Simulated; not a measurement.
System: MoSe2 (slab).

```xyz
12
Lattice="6.5654 0.0000 0.0000 -3.2827 5.6858 0.0000 0.0000 0.0000 23.1167" Properties=species:S:1:pos:R:3 pbc="T T T"
Se    3.2827    1.8952    8.0000
Se    1.6414    4.7381    8.0000
Se    0.0000    1.8952    8.0000
Se   -1.6413    4.7381    8.0000
Mo    1.6416    2.8427    9.6757
Mo    3.2827    0.0001    9.6757
Mo    4.9237    2.8427    9.6757
Mo    6.5652    0.0000    9.6727
Se    3.2827    1.8950   11.3524
Se    1.6434    4.7390   11.3491
Se   -0.0003    1.8931   11.3491
Se   -1.6441    4.7393   11.3478
```

Computed without spin polarisation.

Level of theory: DFT PBE+D3(BJ), scalar-relativistic, plane waves, PAW.

What will maps of the valence pseudo-density show?

Answer. Mo–Se (2.53 Å): ρ is about 0.53 e/Å³ halfway.

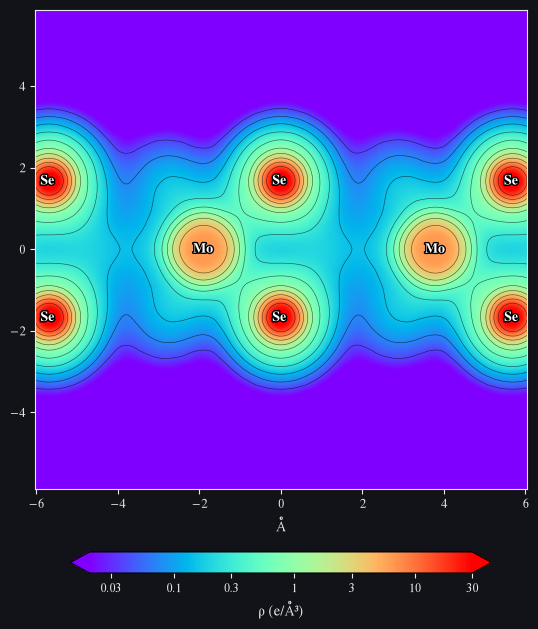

Computed valence pseudo-density on the (110) plane of the calculation cell, a cut from vacuum to vacuum. 

The density is the valence pseudo-density of a PAW calculation; it isn't the true density close to the nuclei.

Timing: the PBE+D3(BJ) single point behind this (12 atoms in its input) needed 17 s (wall time) on 4 threads of Arm Neoverse V1, with a peak memory of 2.1 GiB. The host was shared with other jobs. The program was a development build.
